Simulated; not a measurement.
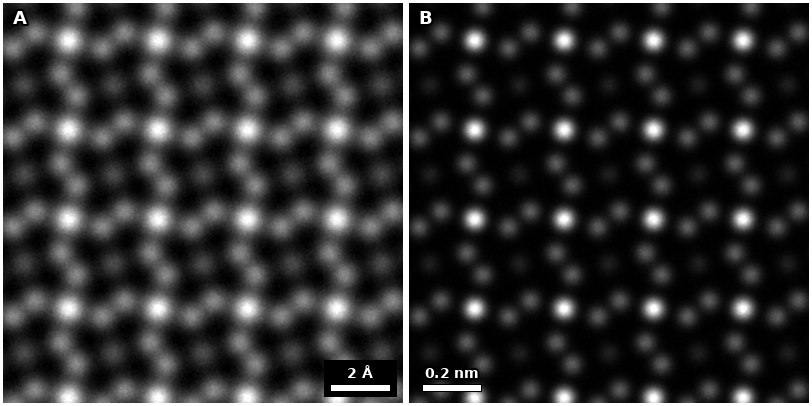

Two simulated images of the same area of BeSO$_{4}$ (I-4, No. 82) along [001], with a probe of 0.56 Å. One is incoherent Z contrast (Z^1.6 per atom), the other the projected potential of neutral atoms blurred by the probe (iDPC-like, thin sample). Brightness is counted from the darkest point of the image. Shot noise was added. Structure used: the geometry relaxed at fixed volume with the program, DFT r2SCAN, scalar-relativistic, plane waves, PAW.

Q: Which panel is which, and how can one tell?

B is the Z-contrast image and A the potential image. The columns of 1 Be per repeat reach about 11 % of the brightest peak (1 S) in B but about 28 % in A, mainly since the potential grows much more slowly with atomic number.

Time and hardware: the r2SCAN fixed-volume relaxation behind this (6 atoms in its input) needed 2.8 min on one thread of Arm Neoverse V2. The host was shared, and the program was a development build.
